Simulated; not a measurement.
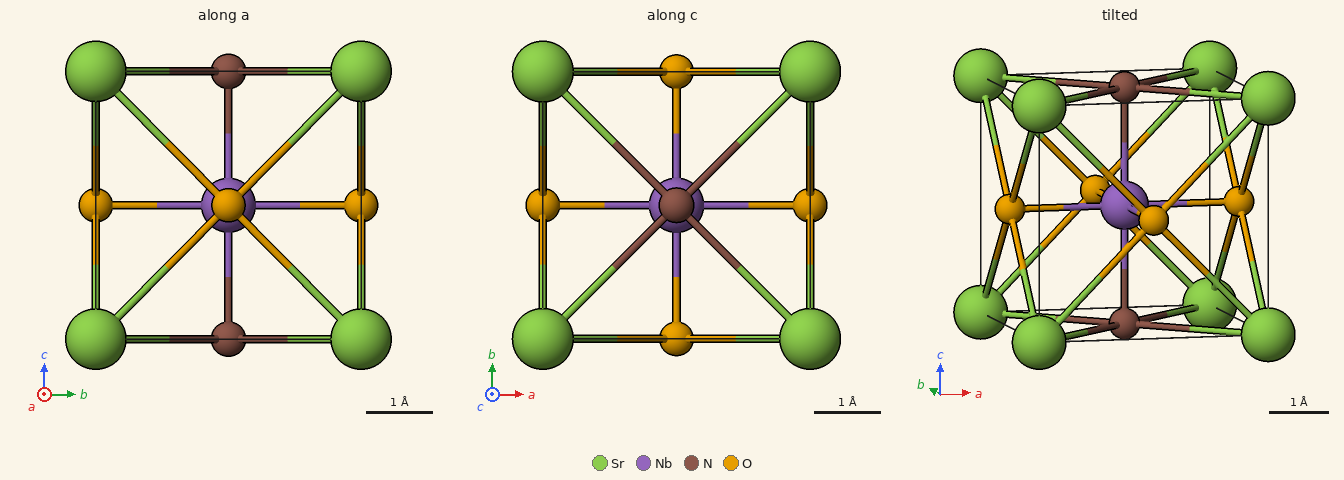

The figure gives a ball-and-stick picture of the atoms, viewed along the a axis, along the c axis and slightly off an axis. The lines enclose the conventional unit cell; boundary atoms appear with their images.

Lattice: a = 4.054 Å, b = 4.054 Å, c = 4.092 Å, α = 90.00°, β = 90.00°, γ = 90.00°.

The bonds drawn are N–Nb up to 2.58 Å, N–Sr up to 3.46 Å, Nb–O up to 2.55 Å, O–Sr up to 3.39 Å (cut-off distances).

### Determine the stoichiometry.

SrNbNO2. The cell holds 1 Sr, 1 Nb, 1 N, 2 O, counting shared atoms by their share.

### Which of the 230 space groups is it?

P4/mmm (No. 123), with Sr on 1a, Nb on 1d, N on 1c and O on 2e.

### What are the neighbours of Nb?

Four O and two N in an octahedral arrangement (about 2.0 Å to O, 2.0 Å to N).

Its origin is a structure listed in the Materials Project. Earlier steps of the study may have refined or changed the cell and positions. It was run through an electronic-structure code as a DFT input.

Run time: the PBE single point behind this (5 atoms in its input) took 39 s of wall time on 2 threads of Arm Neoverse V1, with a peak memory of 0.62 GiB. The host was shared, so the time is rough. The program was a development build.
